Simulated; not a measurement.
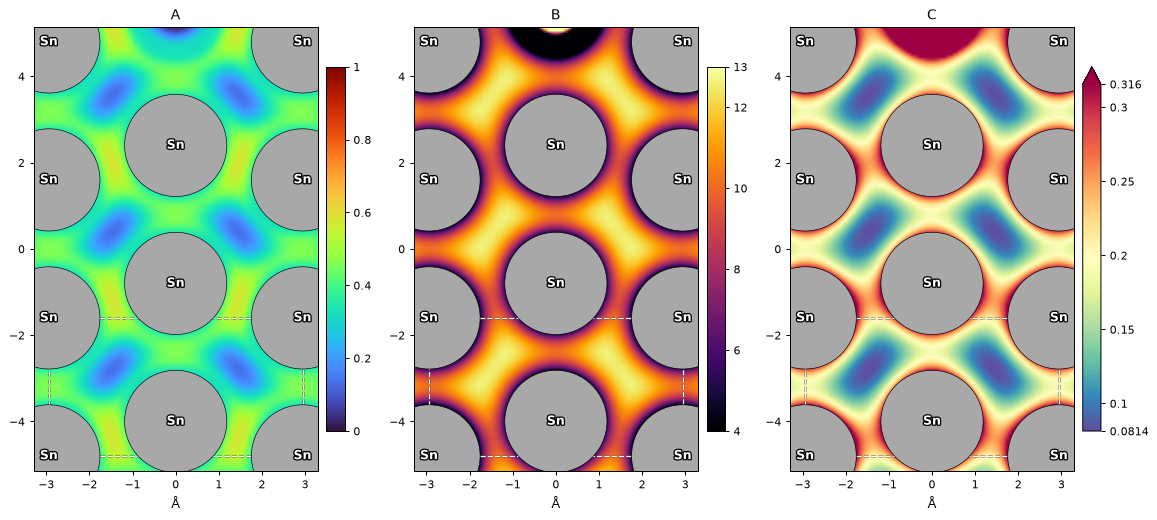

Sn: 3 fields on the (010) plane of the conventional cell, with unlabelled colour scales. Grey discs cover the atomic cores.

Space group I4₁/amd; a cell that goes back to a database of computed crystals (as listed there, or changed since), not necessarily the ambient phase.

Computed with DFT r2SCAN, scalar-relativistic, plane waves, PAW.

```cif
data_structure
_symmetry_space_group_name_H-M 'P 1'
_symmetry_Int_Tables_number 1
_cell_length_a 5.8803
_cell_length_b 5.8803
_cell_length_c 3.1986
_cell_angle_alpha 90.000
_cell_angle_beta 90.000
_cell_angle_gamma 90.000
_cell_volume 110.60
loop_
_atom_site_label
_atom_site_type_symbol
_atom_site_fract_x
_atom_site_fract_y
_atom_site_fract_z
_atom_site_occupancy
Sn1 Sn 0.00000 0.50000 0.25000 1
Sn2 Sn 0.50000 0.00000 0.75000 1
Sn3 Sn 0.00000 0.00000 0.00000 1
Sn4 Sn 0.50000 0.50000 0.50000 1
```

Question: Match the panels to the quantities (electron localisation function, electrostatic potential energy of an electron and valence pseudo-density).

Answer: Panel A: electron localisation function. Panel B: electrostatic potential energy of an electron (low next to the atoms, rising into the space between them). Panel C: valence pseudo-density. From the grid: Sn–Sn (3.05 Å): ρ is about 0.25 e/Å³ halfway; the ELF reaches about 0.60 near the midpoint. Sn–Sn (3.20 Å): ρ is about 0.19 e/Å³ halfway; the ELF is about 0.45 at the midpoint.

Time and hardware: the r2SCAN single point behind this (2 atoms in its input) needed 28 s of wall time on one thread of Intel Xeon Platinum 8488C (Sapphire Rapids), with a peak memory of 0.74 GiB. Launch command: `dft run input.yaml --threads 1 --pin off --max-ram 2560MiB --backend cpu --events-out ev --progress --plain --runs-dir out`. The host was shared with other jobs. The program was a development build.
